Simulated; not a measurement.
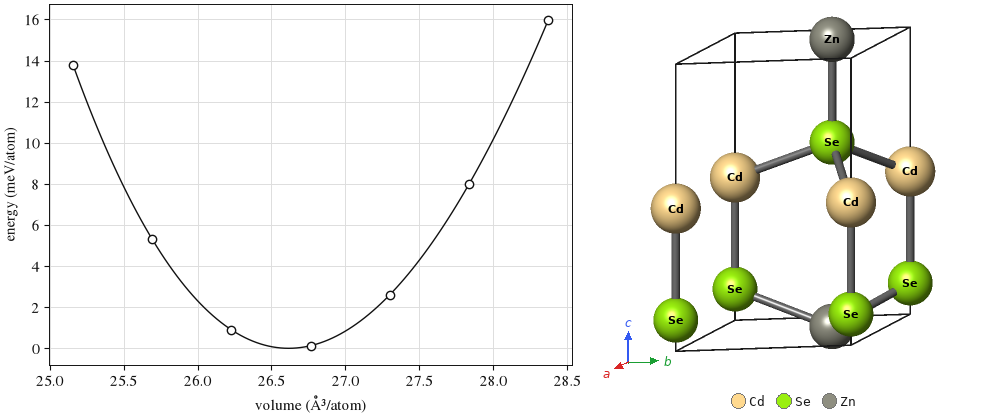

The figure shows the energy against volume for ZnCdSe₂, space group P3m1 (No. 156). The conventional cell is drawn beside the plot.

The given structure:
```
CELL_PARAMETERS angstrom
4.22497 0.00000 0.00000
-2.11248 3.65893 0.00000
0.00000 0.00000 6.92533
ATOMIC_POSITIONS crystal
Cd 0.66667 0.33333 0.49714
Se 0.00000 0.00000 0.64220
Se 0.66667 0.33333 0.10854
Zn 0.00000 0.00000 0.00013
```

Computed with an electronic-structure code: plane-wave DFT, no spin polarisation; energies at scaled volumes of the given cell, shape and fractions fixed, counted from the fit's minimum, third-order Birch-Murnaghan fit. Level: PBE.

```
       setting        value
        k mesh        7×7×4
   occupations  Fermi–Dirac
smearing width      0.05 eV
    potentials   built-in PAW
   wave cutoff       420 eV
density cutoff      1680 eV
```

From this curve and the settings, what does the calculation give for the pressure at the same points?

The pressure falls from 3.19 GPa at volume 25.16 Å³/atom to −2.74 GPa at 28.37 Å³/atom, and changes sign near 26.62 Å³/atom.

| volume (Å³/atom) | pressure (GPa) |
| --- | --- |
| 25.16 | 3.19 |
| 25.69 | 1.90 |
| 26.23 | 0.75 |
| 26.76 | −0.27 |
| 27.30 | −1.19 |
| 27.84 | −2.01 |
| 28.37 | −2.74 |

Keep in mind: the atomic fractions, and in a volume scan the shape, are frozen while scaling, which makes layered, chain and framework solids too stiff.

Time and hardware: the PBE equation of state behind this (4 atoms in its input) needed 34 s of wall time on 2 threads of Intel Xeon at 2.6 GHz (Ice Lake). The host was shared, so the time is rough. The program was a development build.
